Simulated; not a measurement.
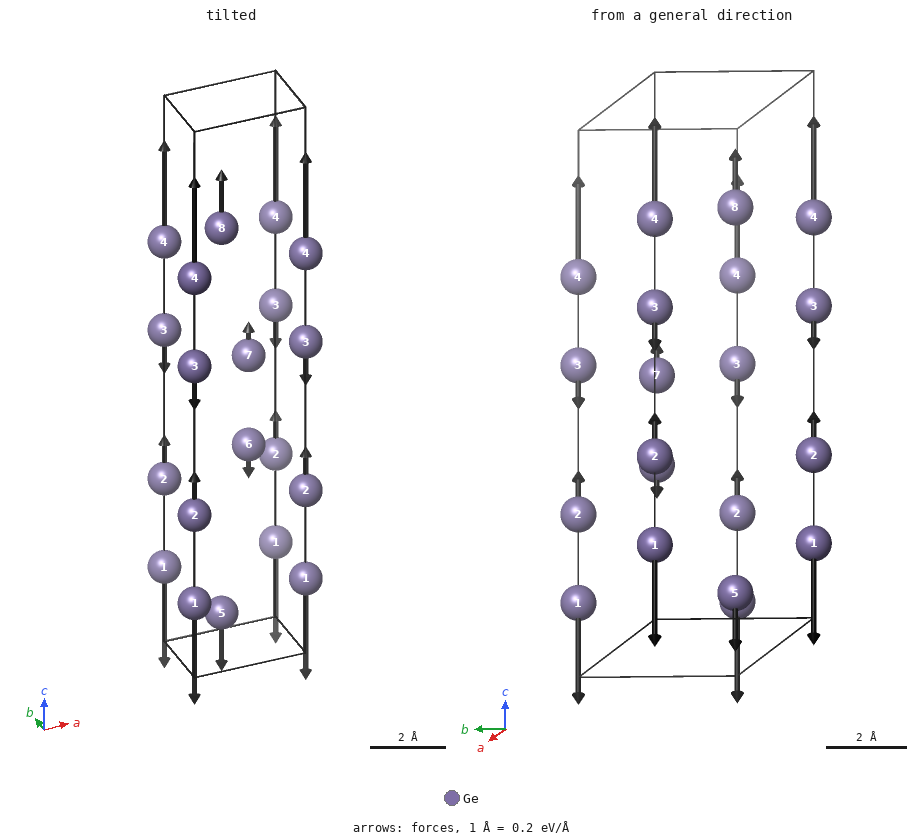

Spheres-only representation of a periodic structure, projected slightly off an axis and from a general direction. Lines trace the edges of the simulation cell. The arrows are the computed forces on the atoms.

System: Ge. Electronic-structure method: unnamed code, DFT r2SCAN, scalar-relativistic, plane waves, PAW. Parameters: a kinetic-energy cutoff of 500 eV, k-grid 10×10×3, Gaussian smearing of 0.03 eV, no spin polarisation.

Judging by the arrows, is the geometry relaxed?

Answer. No. The atoms still feel forces of up to about 0.48 eV/Å, far above a usual threshold of 0.01 to 0.03 eV/Å.

Identify the atom with the maximum force.

Answer. Ge1 and Ge4, about 0.48 eV/Å.

It derives from a structure listed in the Materials Project. The crystal was then opened or pressed together across a cut. It was run through an electronic-structure code as a DFT input.

Cost: the r2SCAN single point behind this (8 atoms in its input) took 17 s on 2 threads of virtual AMD Turin (Zen 5), with a peak memory of 1 GiB. The host was shared with other jobs. The program was a development build.
